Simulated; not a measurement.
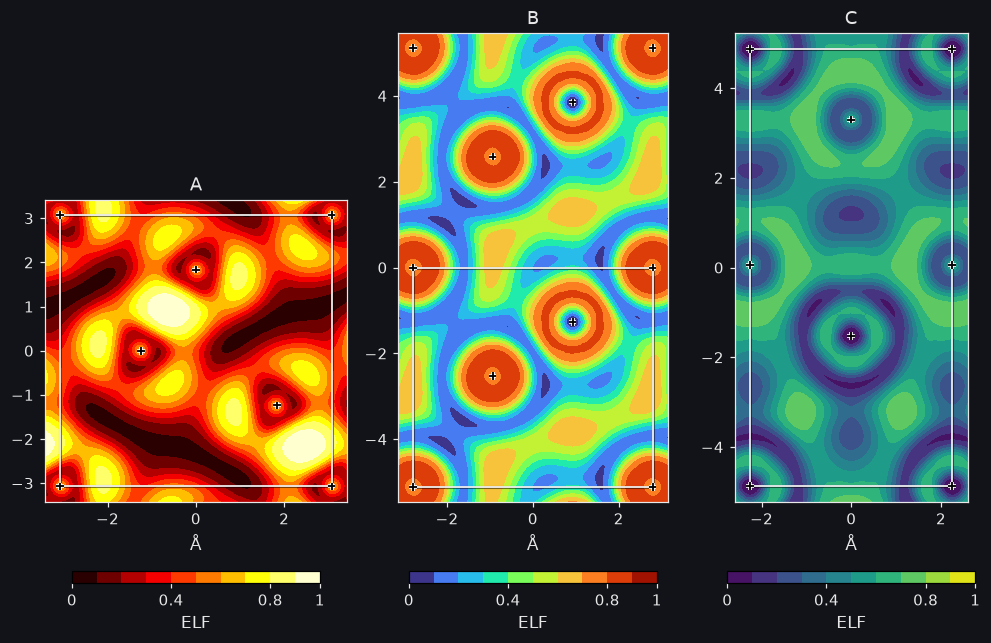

The electron localisation function of 3 systems, each on a plane through atoms (crosses mark nuclei in the plane).

Theory: DFT r2SCAN, scalar-relativistic, plane waves, PAW.

System 1: Hf2N, the (010) plane of the conventional cell. Space group P-31m; computed without spin polarisation.

System 2: Ti3Si, the (110) plane of the conventional cell. Space group P6₃/mmc; a cell that goes back to a database of computed crystals (as listed there, or changed since), not necessarily the ambient phase; computed without spin polarisation.

System 3: Si, the (001) plane of the conventional cell. Space group Ibca; changed on purpose from its base cell (strain -0.0750 x Voigt [1, 1, 0, 0, 0, 0], atoms carried along); not relaxed (largest force 1.3 eV/Å); computed pressure about 22 GPa in this cell.

Which map belongs to which system?

Answer. Panel A is system 3, Si: the plane holds Si. Si–Si (2.21 Å): the ELF peaks at about 0.95 between the atoms. Panel B is system 1, Hf2N: the plane holds Hf and N. Hf–N (2.25 Å): the ELF peaks at about 0.80 in the valence shell of N, 0.7 Å from its nucleus, and is about 0.15 at the midpoint; no localised pair shows between them. Panel C is system 2, Ti3Si: the plane holds Ti and Si. Ti–Si (2.75 Å): the ELF peaks at about 0.70 in the valence shell of Si, 1.0 Å from its nucleus, and is about 0.40 at the midpoint.

Wall time of the runs: r2SCAN single point (2 runs, 8 atoms), 42 to 74 s each on 2 threads of AMD EPYC 7R43 (Zen 3); r2SCAN cell relaxation (9 atoms), 1.7 min on 2 threads of Intel Xeon 6975P-C (Granite Rapids). Launch command: `dft run input.yaml --threads 2 --pin off --max-ram 5120MiB --backend cpu --events-out ev --progress --plain --runs-dir out`. This isn't a like-for-like benchmark. The hosts were shared with other jobs. The program was a development build.
